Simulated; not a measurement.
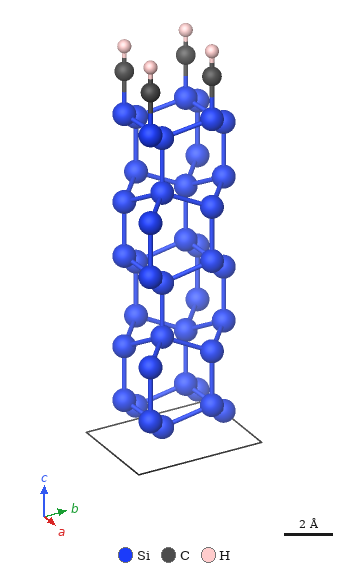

This is the input geometry for a constrained relaxation of a slab of composition Si10HC (cut from the P6_3/mmc phase). The picture is a ball-and-stick view of the 2 × 2 repeat of the cell, outlined in the plane, without the vacuum, seen slightly off an axis.

Case: CH put at a top Si site. The slab is the (0 0 1) face of Si with CH on it. 5 atoms are held fixed.

Method: DFT PBEsol, scalar-relativistic, plane waves, PAW.

Input file:
```yaml
crystal:
  lattice:
    - [3.8248883545, 0.0, 0.0]
    - [-1.9124441773, 3.3124504817, 0.0]
    - [0.0, 0.0, 33.545432599]
  atoms:
    - { symbol: Si, position: [0.3333333333, 0.6666666667, 0.2533876996] }
    - { symbol: Si, position: [0.6666666667, 0.3333333333, 0.2771414802] }
    - { symbol: Si, position: [0.6666666667, 0.3333333333, 0.3476524086] }
    - { symbol: Si, position: [0.3333333333, 0.6666666667, 0.371406189] }
    - { symbol: Si, position: [0.3333333333, 0.6666666667, 0.4419171174] }
    - { symbol: Si, position: [0.6666666667, 0.3333333333, 0.4657891345] }
    - { symbol: Si, position: [0.6666666667, 0.3333333333, 0.5364842437] }
    - { symbol: Si, position: [0.3333333333, 0.6666666667, 0.5597071144] }
    - { symbol: Si, position: [0.3333333333, 0.6666666667, 0.6312800744] }
    - { symbol: Si, position: [0.6666666667, 0.3333333333, 0.651191461] }
    - { symbol: C, position: [0.6666666667, 0.3333333333, 0.7072348581], spin: 1.0 }
    - { symbol: H, position: [0.6666666667, 0.3333333333, 0.7400262075] }
basis:
  ecutwfc: 420
kpoints:
  mp_grid: { grid: [9, 9, 1] }
hamiltonian:
  xc: pbesol
scf:
  occupations: { method: gaussian, width: 0.05 }
output:
  forces: true
  eigenvalues: true
  populations: true
  write_density: true
  write_potential: true
  elf: true
  volumetric_format: npy
magnetization:
  spin_polarized: true
relax:
  adjacent_minimum: "off"
  f_tol: 0.03
  max_steps: 70
  constraints: [{ sites: [0, 1, 2, 3, 4] }]
efield:
  axis: 3
  dipole_correction: true
  ramp_width: 0.04
```

Command:
```bash
dft run input.yaml --threads 1 --pin off --max-ram 2560MiB --backend cpu --events-out ev --progress --plain --runs-dir out
```

Question: Predict the outcome.

Answer: After 3 accepted moves (4 points after the start) the energy has fallen by 0.192 eV per cell of the calculation. The largest force component left free by the constraints goes from 2.5 to 0.021 eV/Å. 1 step only repeated the SCF at the same geometry. Si10 moves most: 0.14 Å along the normal (+c). Largest moves by element: Si 0.14 Å, C 0.02 Å. H stays in place. The cell stays as it was. Some distances before and after: Si10–C11 1.880 → 1.757 Å, Si9–Si10 2.307 → 2.360 Å, Si8–Si9 2.401 → 2.361 Å, C11–H12 1.100 → 1.085 Å. Bond angles that change, for instance: Si9–Si10–C11 106.8° → 110.6°, Si8–Si9–Si10 106.8° → 110.6°, Si10–Si9–Si10 112.0° → 108.3°.

After the run, drawn alike:

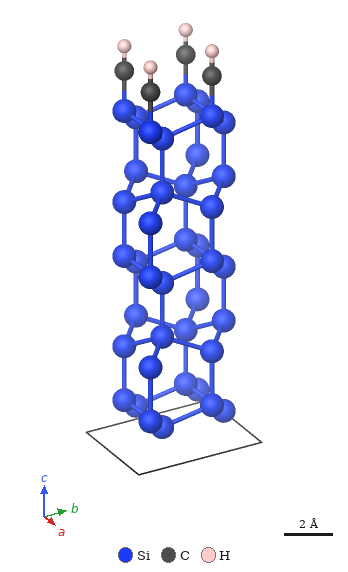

Limits of the set-up: the periodic images lie only 3.8 Å apart, so the values are limited by the cell's size.

The PBEsol relaxation behind this (12 atoms in its input) needed 4.5 min (wall time) on one thread of Arm Neoverse V2, with a peak memory of 0.76 GiB. The host was shared, and the program was a development build.
